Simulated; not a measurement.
Structure data:

```xyz
19
Lattice="5.4217 0.0000 0.0000 -1.8072 5.1116 0.0000 0.0000 0.0000 26.2540" Properties=species:S:1:pos:R:3 pbc="T T T"
Mo    0.9036    1.2779    8.4441
Mo    0.0000    3.8337    8.4441
Mo    3.6145    1.2779    8.4441
Mo    2.7108    3.8337    8.4441
Mo    1.8072    2.5558   10.6575
Mo    2.7108    0.0000   10.6575
Mo   -0.9036    2.5558   10.6575
Mo    0.0000    0.0000   10.6575
Mo    2.7131    3.8337   12.8667
Mo    3.6426    1.2586   12.9010
Mo   -0.0282    3.8530   12.9010
Mo    0.9014    1.2779   12.8667
Mo    5.4217    0.0000   15.2420
Mo   -0.9036    2.5558   15.0069
Mo    2.7108    0.0000   15.0033
Mo    1.8072    2.5558   14.9729
N     0.0000    0.0000   17.2298
H     3.1184    4.4366   17.8099
H     0.4960    0.6750   17.8099
```

### Characterise the structure given above.

Chemical formula Mo$_{16}$H$_{2}$N. In the cell are 16 Mo, 2 H, 1 N, which makes 1 formula unit.

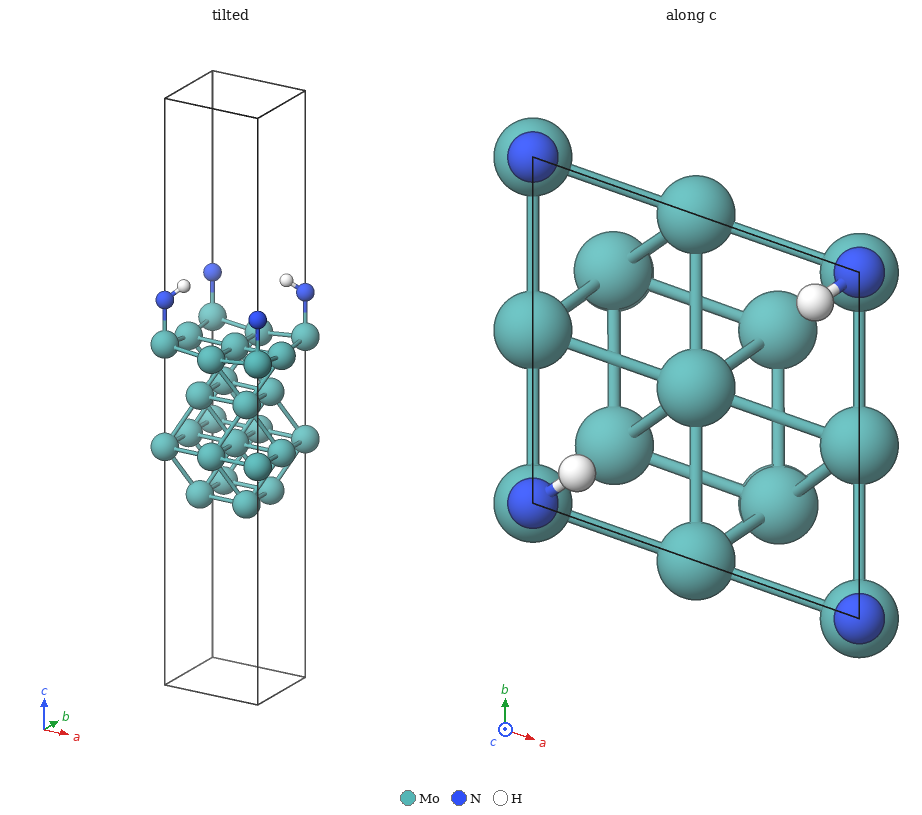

This ball-and-stick model is shown slightly off an axis and along the c axis. The lines enclose the simulation cell; boundary atoms appear with their images. Colours: molybdenum teal, hydrogen white, nitrogen blue.

Its origin is a structure based on an entry of the Crystallography Open Database, from which, or from its relaxed cell, a slab was cut and an adsorbate added. The atoms were relaxed in a fixed cell with DFT PBE+D3(BJ), scalar-relativistic, plane waves, PAW, but for eight held in place.

Run time: the PBE+D3(BJ) relaxation behind this (19 atoms in its input) took 3.5 min (wall time) on 4 threads of Intel Xeon 6975P-C (Granite Rapids), with a peak memory of 3 GiB. Command: `dft run input.yaml --threads 4 --pin off --max-ram 10240MiB --backend cpu --events-out ev --progress --plain --runs-dir out`. The host was shared, so the time is rough. The program was a development build.
